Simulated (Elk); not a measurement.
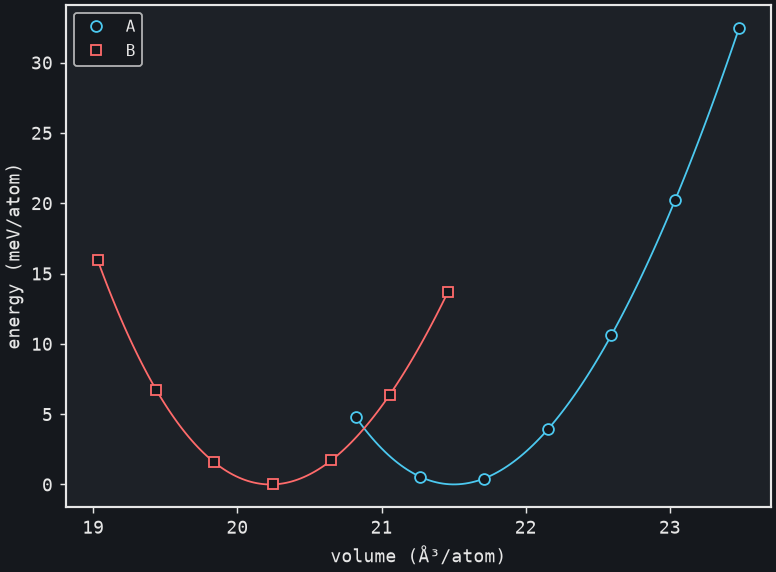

The figure compares two calculations of the energy against volume, each curve from its own zero. The first is for GeSe, space group Fm-3m (No. 225).

The cell holds 2 atoms.

Calculation (Elk 11.2.3 (patched build)): all-electron LAPW DFT, no spin polarisation; energies at scaled volumes of the given cell, shape and fractions fixed, counted from the fit's minimum, third-order Birch-Murnaghan fit. Level: PBEsol.

- k mesh: 8×8×8
- occupations: Fermi–Dirac
- smearing width: 0.05 eV
- potentials: APW+lo converged
- program settings: rgkmax 10

In the second, Ge is replaced by Mg on all its sites, which gives MgSe in the same structure.

**Which of A and B is the second calculation, and what did the change do?**

B. The equilibrium volume falls from 21.50 to 20.23 Å³/atom (−5.9 %) and the bulk modulus falls from 67.1 to 64.8 GPa (−3.4 %).

V0 and the bulk modulus come from third-order Birch–Murnaghan fits.

Cost: of two timed runs behind this (PBEsol equation of state; inputs of 2 atoms), the shorter took 4.2 min of wall time and the longer 4.3 min, on 2 threads of Arm Neoverse V2. Launch command: `OMP_NUM_THREADS=2 elk`. The hosts were shared with other jobs, which can slow a run.
